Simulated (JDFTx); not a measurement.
System: Ta.

```yaml
crystal:
  lattice:
    - [3.24556, 0.00000, 0.00000]
    - [0.00000, 3.22934, -3.22934]
    - [0.00000, 3.26178, 3.26178]
  atoms:
    - { symbol: Ta, position: [0.00000, 0.00000, 0.00000] }
    - { symbol: Ta, position: [0.50000, 0.50000, 0.00000] }
    - { symbol: Ta, position: [0.00000, 0.50000, 0.50000] }
    - { symbol: Ta, position: [0.50000, 0.00000, 0.50000] }
```

Space group Fmmm; changed on purpose from its base cell (relaxed cell strained by 0.01 in Voigt component 4).

Level of theory: Kohn-Sham DFT of a periodic cell, LDA, PseudoDojo-SR-LDA-0.4.1-standard (JDFTx).

Question: What will maps of the valence pseudo-density and electron localisation function show?

Answer: Ta–Ta (2.82 Å): ρ is about 0.32 e/Å³ halfway; the ELF is about 0.25 at the midpoint: no localised pair shows between them.

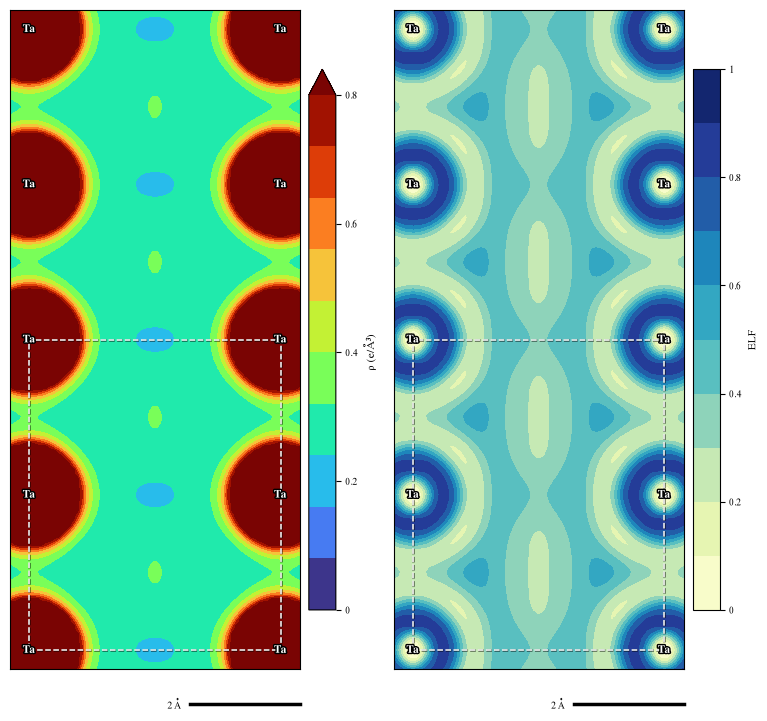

Computed valence pseudo-density and electron localisation function on the (101) plane of the conventional cell, in this order. 

Cost: the LDA relaxation behind this took 85 s (wall time) on one thread of Arm Neoverse V1. The command was `jdftx -c 1 -i Ta.in -o Ta.out`. The host was shared with other jobs.
